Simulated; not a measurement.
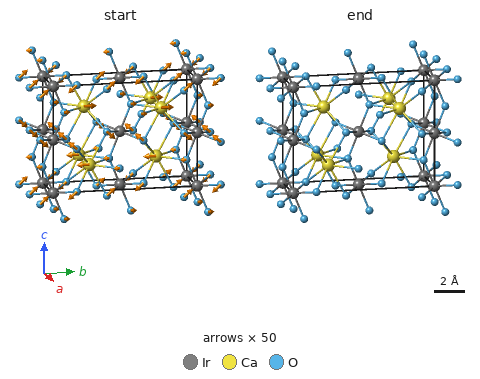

The structure of a crystal of CaIrO3 (set up in Cmcm) before (left) and after (right) a relaxation, at one scale. The orange arrows give the displacements (the part carried along by the change of the cell is left out), magnified 50 times.

Style: ball-and-stick. Shown: the conventional cell (2 times the calculation's cell), slightly off an axis. Lengths and directions refer to the drawn axes.

The run lets cell and atoms move.

Computed with Kohn-Sham DFT of a periodic cell, PBEsol, built-in PAW.

Input file:
```yaml
crystal:
  lattice:
    - [1.5733, -4.9345, 0.0]
    - [1.5733, 4.9345, 0.0]
    - [0.0, 0.0, 7.3019]
  atoms:
    - { symbol: Ir, position: [0.0, 0.0, 0.0] }
    - { symbol: Ir, position: [0.0, 0.0, 0.5] }
    - { symbol: Ca, position: [0.7502, 0.2498, 0.25] }
    - { symbol: Ca, position: [0.2498, 0.7502, 0.75] }
    - { symbol: O, position: [0.6276, 0.3724, 0.5505] }
    - { symbol: O, position: [0.3724, 0.6276, 0.0505] }
    - { symbol: O, position: [0.3724, 0.6276, 0.4495] }
    - { symbol: O, position: [0.6276, 0.3724, 0.9495] }
    - { symbol: O, position: [0.0756, 0.9244, 0.25] }
    - { symbol: O, position: [0.9244, 0.0756, 0.75] }
hamiltonian:
  xc: pbesol
  pseudopotentials: { kind: paw }
kpoints:
  mp_grid: { grid: [9, 9, 4] }
scf:
  occupations: { method: fermi_dirac, width: 0.05 }
output:
  forces: true
  stress: true
  eigenvalues: true
relax:
  f_tol: 0.01
  max_steps: 40
  cell: { stress_tol: 0.05 }
```

Command:
```bash
dft run input.yaml --threads 4 --pin off --max-ram 11264MiB --backend cpu --events-out ev --progress --plain --runs-dir out
```

Summarise the run.

Answer. Over 6 accepted moves (8 points after the start) the energy falls by 6.2 meV per atom. Largest force component: 0.28 eV/Å at the start, 0.00031 eV/Å at the end. Pressure: −3.97 GPa at the start and −0.01 GPa at the end. The SCF was repeated twice at an unchanged geometry on a basis and grid sized afresh for the cell, which shifted the energy by 0.8 meV per atom at most. The largest moves relative to the cell, 0.018 Å, are those of Ca atoms. By element the largest moves are Ca 0.018 Å, O 0.016 Å. Ir stays in place. The drawn cell changes as follows: a 3.147 → 3.173 Å (+0.8 %), b 9.869 → 9.676 Å (−2.0 %), c 7.302 → 7.245 Å (−0.8 %); the volume changes by −1.9 %. Among the contacts that change: Ca–Ir 3.068 → 3.006 Å, Ca–Ca 3.147 → 3.173 Å, Ca–O 2.506 → 2.484 Å, Ir–O 1.972 → 1.957 Å. Among the angles between lasting bonds that change: O–Ir–O 100.3° → 102.5°, O–Ir–O 79.7° → 77.5°, Ir–O–Ir 100.3° → 102.5°. The space group stays Cmcm (No. 63).

Time and hardware: the PBEsol cell relaxation behind this (10 atoms in its input) needed 69 s (wall time) on 4 threads of Arm Neoverse V2, with a peak memory of 0.71 GiB. The host was shared with other jobs. The program was a development build.
